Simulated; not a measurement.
```cif
data_structure
_symmetry_space_group_name_H-M 'P 1'
_symmetry_Int_Tables_number 1
_cell_length_a 6.3686
_cell_length_b 3.4701
_cell_length_c 15.8002
_cell_angle_alpha 90.000
_cell_angle_beta 90.144
_cell_angle_gamma 90.000
_cell_volume 349.18
loop_
_atom_site_label
_atom_site_type_symbol
_atom_site_fract_x
_atom_site_fract_y
_atom_site_fract_z
_atom_site_occupancy
Te1 Te 0.57720 0.75000 0.36894 1
Te2 Te 0.42280 0.25000 0.63106 1
Te3 Te 0.57073 0.25000 0.09345 1
Te4 Te 0.42927 0.75000 0.90655 1
Te5 Te 0.07876 0.75000 0.13107 1
Te6 Te 0.92124 0.25000 0.86893 1
Te7 Te 0.06954 0.25000 0.40655 1
Te8 Te 0.93046 0.75000 0.59345 1
Mo1 Mo 0.31948 0.75000 0.50624 1
Mo2 Mo 0.68052 0.25000 0.49376 1
Mo3 Mo 0.18059 0.25000 0.00625 1
Mo4 Mo 0.81941 0.75000 0.99375 1
```

Space group P2₁/m; computed without spin polarisation.

Theory: DFT PBE, scalar-relativistic, plane waves, PAW.

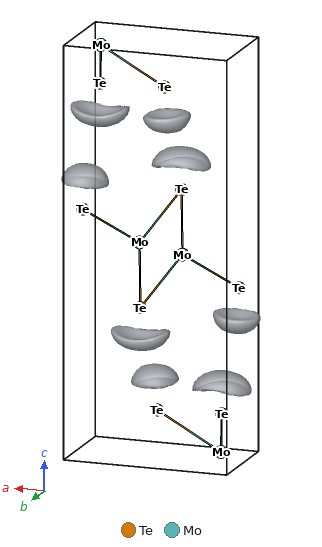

Te$_{2}$Mo. Isosurface of the electron localisation function at 0.75 (grey), seen at an oblique angle. Core shells and regions of very low density are left out. Sticks mark near contacts.

**What do the ELF domains correspond to?**

The ELF exceeds this value in eight lobes on Te, pointing away from the bonds (lone pairs), counted in one cell of 12 atoms. Regions shared between cells count once. Along the contacts the grid gives the following. Te–Mo (2.71 Å): the ELF is about 0.50 at the midpoint. Te–Mo (2.83 Å): the ELF peaks at about 0.65 in the valence shell of Te, 1.2 Å from its nucleus, and is about 0.55 at the midpoint.

**Does the calculation make it a metal, or give it a gap?**

It has no gap at the Fermi level in this calculation; for some compounds with open d or f shells that is a failure of the functional, or of the magnetic order tried, and not a property.

Cost: the PBE cell relaxation behind this (12 atoms in its input) took 6.7 min (wall time) on 8 threads of Intel Xeon Platinum 8488C (Sapphire Rapids). The command was `dft run input.yaml --threads 8 --pin off --max-ram 22528MiB --backend cpu --events-out ev --progress --plain --runs-dir out`. The host was shared with other jobs. The program was a development build.
